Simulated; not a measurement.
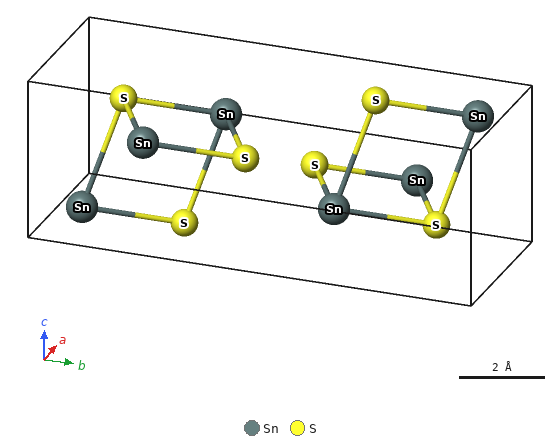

Normal modes of solid SnS at 0.98 times its rest volume, space group Cmcm (No. 63), at the zone centre. The picture is a ball-and-stick view of the conventional cell (2 times the calculation's cell), seen from a free direction. Lengths and directions refer to the drawn axes.

All numbers below come from an electronic-structure code, DFT PBE+D3(BJ), scalar-relativistic, plane waves, PAW. Settings: plane-wave cutoff 420 eV; k-point mesh 10 × 10 × 10; occupations gaussian; smearing width 0.02 eV; no spin polarisation.

Frequencies are those without the non-analytic (LO–TO) term.

Q: Which optical modes does it have, at what frequencies, and is it stable there?

A: The calculation's cell holds 4 atoms, so there are 9 optical modes, in 9 levels. The optical modes span B₁u + 2B₁g + B₃u + 2B₃g + 2A_g + B₂u. One level is unstable (imaginary frequency).

| level | symmetry | frequency (cm⁻¹) | activity |
| --- | --- | --- | --- |
| 1 | B₁u | 57i | infrared-active |
| 2 | B₁g | 19 | Raman-active |
| 3 | B₃u | 52 | infrared-active |
| 4 | B₃g | 54 | Raman-active |
| 5 | A_g | 103 | Raman-active |
| 6 | B₁g | 177 | Raman-active |
| 7 | B₃g | 178 | Raman-active |
| 8 | B₂u | 206 | infrared-active |
| 9 | A_g | 242 | Raman-active |

The modes drawn as arrows, 6 of the levels:

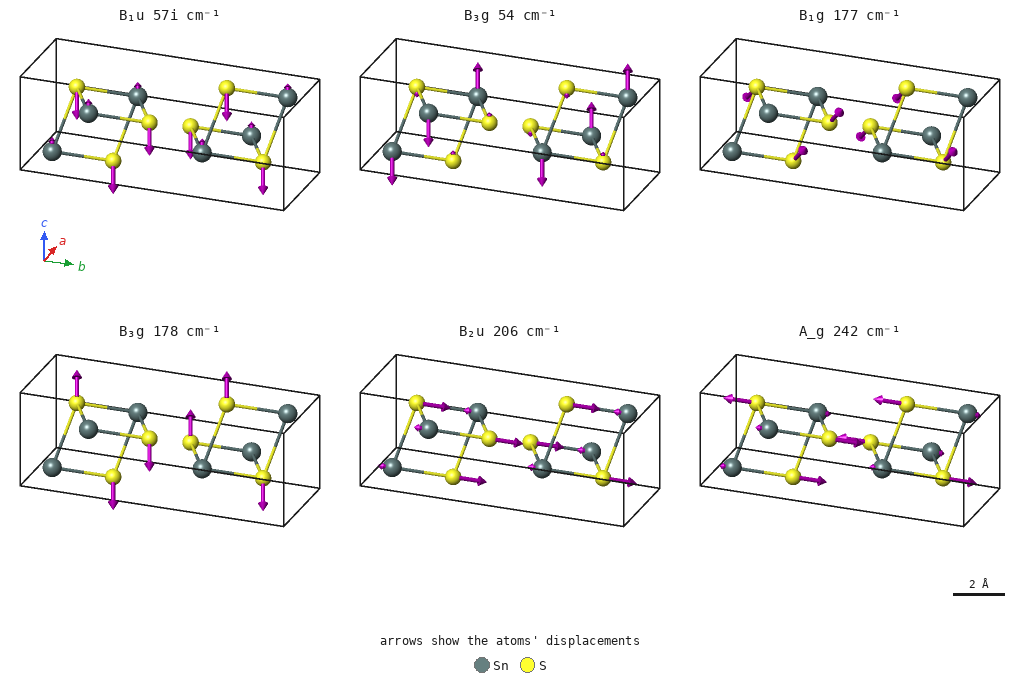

Cost: the PBE+D3(BJ) phonon run behind this took 52 s of wall time on 2 threads of AMD EPYC 9R45 (Zen 5), with a peak memory of 1.7 GiB. Command: `dft run input.yaml --threads 2 --pin off --max-ram 7168MiB --backend cpu --events-out ev --progress --plain --runs-dir out`. The host was shared, so the time is rough. The program was a development build.
